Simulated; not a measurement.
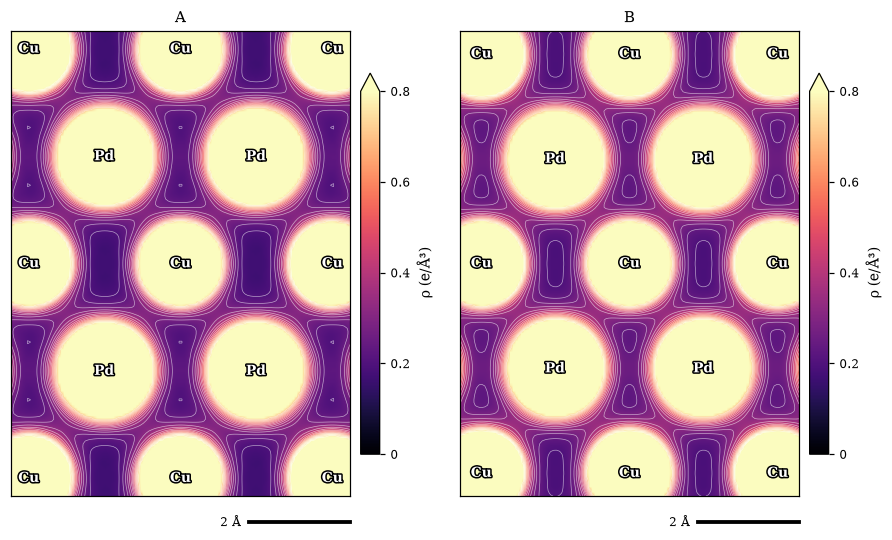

CuPd. The valence pseudo-density of two cells that differ in size, on the (011) plane of each (indices in the axes of the calculation cell), at one length scale and on one colour scale; one has 12.5 and the other 13.5 Å³ an atom.

Method: DFT, PBEsol, PAW with the program's default frozen-core files, scalar-relativistic.

In a PAW calculation such maps are meaningful between the atoms, not at the nuclei.

The larger cell:

```yaml
crystal:
  lattice:
    - [2.99793, 0.00000, 0.00000]
    - [0.00000, 2.99793, 0.00000]
    - [0.00000, 0.00000, 2.99793]
  atoms:
    - { symbol: Cu, position: [0.00000, 0.00000, 0.00000] }
    - { symbol: Pd, position: [0.50000, 0.50000, 0.50000] }
```

The smaller cell: a = 2.927 Å, b = 2.927 Å, c = 2.927 Å, α = 90.00°, β = 90.00°, γ = 90.00°.

Which panel shows the smaller cell, and what does the compression change?

Answer. Panel B is the smaller cell, by 7 % in volume. From the larger cell to the smaller, the shortest Cu–Pd contact goes from 2.60 to 2.53 Å, and the density at its midpoint from 0.31 to 0.35 e/Å³; the pressure goes from −6 to 7 GPa.

Of two timed runs behind this (inputs of 2 atoms), the shorter needed 2.9 s of wall time and the longer 3.1 s, on one thread of AMD EPYC 9R45 (Zen 5). Launch command: `dft run input.yaml --threads 1 --pin off --max-ram 3072MiB --backend cpu --events-out ev --progress --plain --runs-dir out`. The hosts were shared with other jobs. The program was a development build.
